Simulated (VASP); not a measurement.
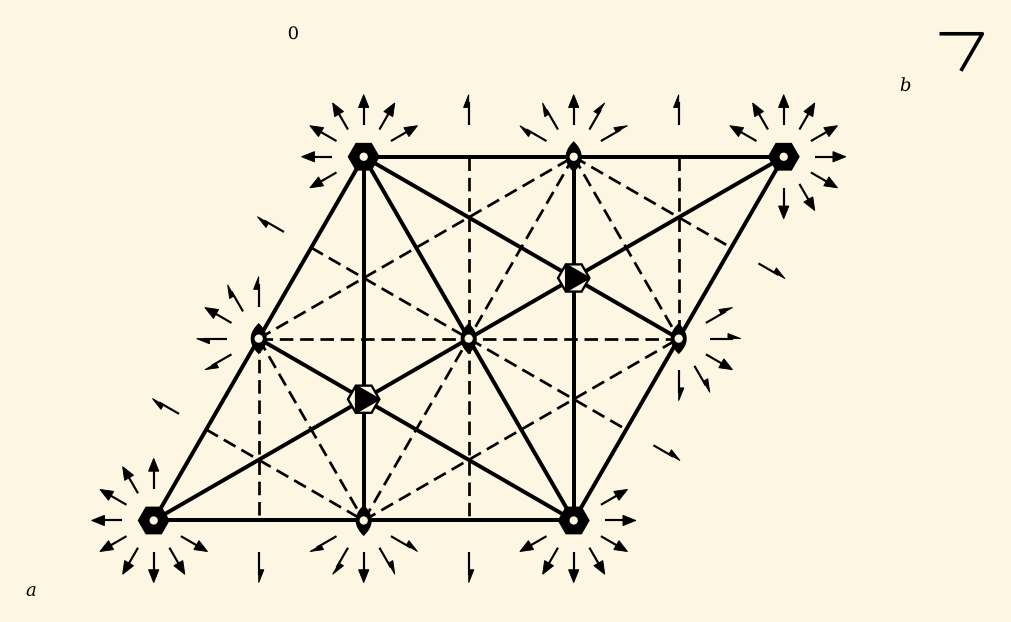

Symmetry elements of a space group, projected down c, computed from the operations of a computed or model structure of composition C.

Symbols follow the International Tables: origin at the upper left, the third axis towards the viewer; heavy, dashed, dotted, dash-dotted and dash-dot-dot lines are mirror, in-plane glide, out-of-plane glide, diagonal (n; with arrows d) and double (e) glide planes seen edge on; arrows at the rim are 2 (full head) and 2₁ (half head) axes in the plane; the corner sign is a plane parallel to the page; fractions are heights. Handed screw axes carry their printed symbol instead of tails.

Which space group is it?

Answer. P6/mmm (No. 191); primitive hexagonal, point group 6/mmm, 24 general positions a cell.

List the elements shown.

Answer. −6 axes along c at (1/3, 2/3), (2/3, 1/3); 6 axes along c at (0, 0); 2 axes along c at (0, 1/2), (1/2, 0), (1/2, 1/2); inversion centres at (0, 0), (0, 1/2), (1/2, 0), (1/2, 1/2); mirror planes holding c and [1 1 0] or [1 2 0] or [2 1 0] or [−1 1 0]; in-plane glide planes holding c and [1 1 0] or [1 2 0] or [2 1 0] or [−1 1 0]; mirror planes normal to a*, at x = 0; b glide planes normal to a*, at x = 1/2; mirror planes normal to b*, at y = 0; a glide planes normal to b*, at y = 1/2; a mirror plane normal to c at height 0; 2 axes along [1 1 0] at height 0; 2 axes along [1 2 0] at height 0; 2 axes along [2 1 0] at height 0; 2 axes along [−1 1 0] at height 0; 2 axes along a at height 0; 2 axes along b at height 0; 2₁ axes along [1 1 0] at height 0; 2₁ axes along [1 2 0] at height 0; 2₁ axes along [2 1 0] at height 0; 2₁ axes along [−1 1 0] at height 0; 2₁ axes along a at height 0; 2₁ axes along b at height 0. Heights repeat every half period; positions are (a, b) fractions, modulo 1.

Write the general positions (in any order).

Answer. x, y, z
−x, −y, −z
x−y, x, z
−x+y, −x, −z
−y, x−y, z
y, −x+y, −z
−x, −y, z
x, y, −z
−x+y, −x, z
x−y, x, −z
y, −x+y, z
−y, x−y, −z
−y, −x, −z
y, x, z
−x, −x+y, −z
x, x−y, z
−x+y, y, −z
x−y, −y, z
y, x, −z
−y, −x, z
x, x−y, −z
−x, −x+y, z
x−y, −y, −z
−x+y, y, z

Cost: the PBE single point behind this (2 atoms in its input) took 9.5 s on one MPI rank of AMD EPYC 9R45 (Zen 5). The command was `mpirun -np 1 vasp_std > vasp.out`. The host was shared with other jobs.
